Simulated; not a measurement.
# Run report: Al₂O₃, molecular dynamics

The run: molecular dynamics of Al₂O₃ (P1, 20 atoms in the cell). Method and program: DFT PBE, scalar-relativistic, plane waves, PAW, PAW set soft_1.

The structure derives from an entry of the Crystallography Open Database. One setting was made poor on purpose. It belongs to a series of runs on one base structure; here: an input spoilt on purpose.

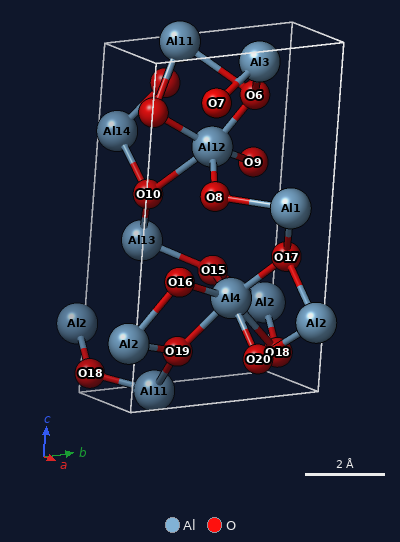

The input geometry (ball-and-stick view of the cell of the calculation, set on other vectors, seen slightly off an axis; atoms are numbered from 1 in the order of the input). An atom can appear more than once, as a periodic image.

**The input**
```yaml
crystal:
  lattice:
    - [-2.493606, -1.439684, 9.075296]
    - [2.493606, -1.439684, 9.075296]
    - [0.0, 2.879368, 9.075296]
  atoms:
    - { symbol: Al, position: [0.12588187, 0.18361353, 0.21907685] }
    - { symbol: Al, position: [-0.01905878, 0.04262602, 0.17728625] }
    - { symbol: Al, position: [0.33495819, 0.34968956, 0.26244904] }
    - { symbol: Al, position: [0.37609328, 0.39796971, 0.49595581] }
    - { symbol: O, position: [0.34866714, 0.89622354, 0.58795274] }
    - { symbol: O, position: [0.60758601, 0.28411698, 0.94085848] }
    - { symbol: O, position: [0.96473656, 0.6700057, 0.23418703] }
    - { symbol: O, position: [0.18277278, 0.57866324, 0.82150858] }
    - { symbol: O, position: [0.87133966, 0.19145953, 0.55591599] }
    - { symbol: O, position: [0.59989854, 0.82178381, 0.15894107] }
    - { symbol: Al, position: [0.64693185, 0.69715847, 0.66313402] }
    - { symbol: Al, position: [0.53792301, 0.51237727, 0.65082879] }
    - { symbol: Al, position: [0.76733144, 0.78800672, 0.88100496] }
    - { symbol: Al, position: [0.93338311, 0.91753403, 0.89650278] }
    - { symbol: O, position: [0.7929221, 0.38891051, 0.14326176] }
    - { symbol: O, position: [0.07348458, 0.76709922, 0.51471071] }
    - { symbol: O, position: [0.37537239, 0.11732644, 0.87938997] }
    - { symbol: O, position: [0.64878977, 0.04936128, 0.37949464] }
    - { symbol: O, position: [0.31248821, 0.68278653, 0.14300994] }
    - { symbol: O, position: [0.1205723, 0.30211872, 0.68184138] }
basis:
  ecutwfc: 420.0
kpoints:
  mp_grid: { grid: [3, 3, 3] }
hamiltonian:
  xc: pbe
  pseudopotentials: { kind: paw, paw: { folder: soft_1 } }
scf:
  occupations: { method: fermi_dirac, width: 0.3 }
  lower_state_search: "off"
  max_iter: 85
md:
  timestep: -0.5
  n_steps: 25
  ensemble: nvt_langevin
  temperature: 2800.0
  initial_velocities: maxwell_boltzmann
  seed: 78284
  friction: 0.02
```

Machine: 2 threads of Arm Neoverse V1, 24 GiB of memory available, shared host.

Run as:
```bash
dft run input.yaml --threads 2 --pin off --max-ram 5120MiB --backend cpu --events-out ev --progress --plain --runs-dir out
```

**Log**
```
Error: invalid value for `md.timestep`: must be finite and > 0; got -0.5 fs
```

**Outcome**

- outcome: refused by the program
- space group of the start (tolerance 0.01 Å): P1 (1)

The program refused the input: “invalid value for `md.timestep`: must be finite and > 0; got -0.5 fs” A deliberately poor setting: bad input.

Time and hardware: the PBE dynamics run behind this (20 atoms in its input) lasted 0.02 s of wall time on 2 threads of Arm Neoverse V1. The machine was shared with other jobs. The program was a development build.
